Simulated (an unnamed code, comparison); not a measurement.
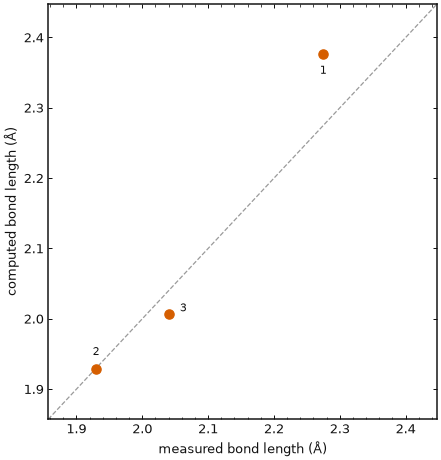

Plotted: comparison of calculated and measured values of the bond length for Mn₃O₄ (tetragonal spinel), space group I4_1/amd (No. 141). The dashed line marks perfect agreement. Points: 1 = Mn(d)-O no.3; 2 = Mn(d)-O no.1; 3 = Mn(a)-O no.2.

Computed with the unnamed code: density functional and related methods for the ideal system with static nuclei, beside a published experiment.

- method: PBE, ferrimagnetic state
- wave cutoff: 420 eV
- k mesh: 8x8x8

The measurement: synchrotron powder XRD, Rietveld; powder.

How well does the calculation follow the measurement?

Answer. The mean deviation, computed less measured, is 0.022 Å and the mean absolute deviation 0.045 Å.

Which value is missed most?

Answer. The largest miss is that of Mn(d)-O no.3: 2.377 computed against 2.275 Å measured.

Keep in mind: about the measurement of Mn(d)-O no.3: exact temperature not stated, only above the Neel temperature; same bond, the two long ones of the MnO₆ octahedron; measured above the Néel temperature; about the measurement of Mn(d)-O no.1: exact temperature not stated, only above the Neel temperature; large uncertainty; same bond, the four short ones of the MnO₆ octahedron; measured above the Néel temperature; about the measurement of Mn(a)-O no.2: exact temperature not stated, only the high-temperature tetragonal phase; same bond, the four equal ones of the MnO₄ tetrahedron; measured in the high-temperature tetragonal phase.

Notes kept with the whole set of runs made for this paper; some concern runs or levels that aren't shown here:
- the PBE+U run may lie on a higher electronic state than the lowest, so its differences and fits are less sure
- the PBE run may lie on a higher electronic state than the lowest, so its differences and fits are less sure
- the r2SCAN run may lie on a higher electronic state than the lowest, so its differences and fits are less sure
- Runs in an order other than the parallel one start from the cell relaxed with parallel moments.
- Several PBE runs start on purpose from the saved state of the run before and warn of a different spin seed; their moments stay within 0.005 μB of the ground state's.
- Several PBE+U runs start on purpose from the saved state of the run before and warn of a different spin seed; their moments stay within 0.005 μB of the ground state's.
- Several r2SCAN runs start on purpose from the saved state of the run before and warn of a different spin seed; their moments stay within 0.005 μB of the ground state's.
- Under +U the open shells can settle in a state that is not the lowest; the run searched for lower states on a coarse mesh only.
- Under PBE the reported kind of order, in which the properties are taken, lies 4.8 meV/atom above the lowest one computed (antiferromagnetic, in the primitive chemical cell).
- Under PBE+U the reported kind of order, in which the properties are taken, lies 8.6 meV/atom above the lowest one computed (antiferromagnetic, in the primitive chemical cell).
- Under r2SCAN the reported kind of order, in which the properties are taken, lies 6.7 meV/atom above the lowest one computed (antiferromagnetic, in the primitive chemical cell).

Wall time of the runs with 14 atoms in the input, where recorded: PBE cell relaxation, 2 min on 4 threads of Intel Xeon 6975P-C (Granite Rapids); PBE+U cell relaxation, 2.5 min on 4 threads of Arm Neoverse V1; r2SCAN cell relaxation, 3.4 min on 4 threads of Intel Xeon at 2.7 GHz. Launch command: `dft run input.yaml --threads 4 --pin off --max-ram 10240MiB --backend cpu --events-out ev --progress --plain --runs-dir out`. The times give a sense of scale, and aren't a controlled comparison. The hosts were shared, and the unnamed code was a development build.
